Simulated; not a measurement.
```xyz
3
Lattice="4.4171 0.0000 0.0000 -2.2085 3.8253 0.0000 0.0000 0.0000 4.2146" Properties=species:S:1:pos:R:3 pbc="T T T"
Eu    0.0000    0.0000    0.0000
Ge    2.2086    1.2751    2.1058
Ge    0.0000    2.5502    2.1088
```

Space group P6/mmm; a structure from a database of computed crystals, not necessarily the ambient phase; started from the EuGe2 prototype, which need not be the ambient phase; no Hubbard U on the f states and no spin–orbit coupling; spin-polarised.

These are results of an electronic-structure code, DFT PBE, scalar-relativistic, plane waves, PAW, not measurements.

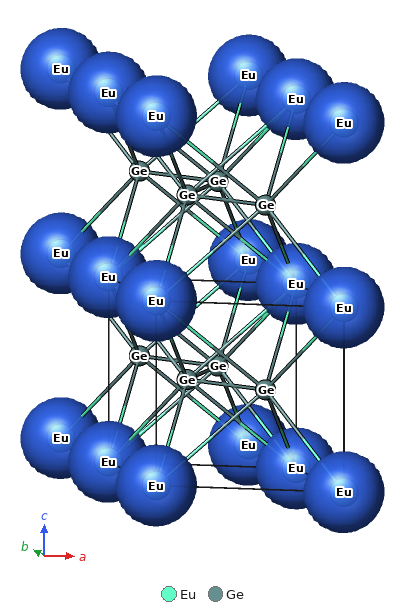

EuGe₂. Isosurface of the magnetisation density (up minus down) at +0.2 e/Å³ (blue), seen slightly off an axis. Sticks mark near contacts.

Core electrons are frozen (PAW), and the valence fields are smoothed inside the atomic spheres.

**Where is the spin, and how is it ordered?**

The spin density sits on Eu: +6.7 μB in one cell of 3 atoms: parallel moments, as they must be, since the calculation's own cell holds one magnetic site. The cell of the calculation (3 atoms) carries 6.9 μB of net spin moment.

Run time: the run behind this (3 atoms in its input, 2 SCF iterations) took 68 s on 2 threads of Arm Neoverse V1, with a peak memory of 1 GiB. The command was `dft run input.yaml --threads 2 --pin off --max-ram 2662MiB --backend cpu --events-out ev --progress --plain --runs-dir out`. The host was shared, so the time is rough. The program was a development build.
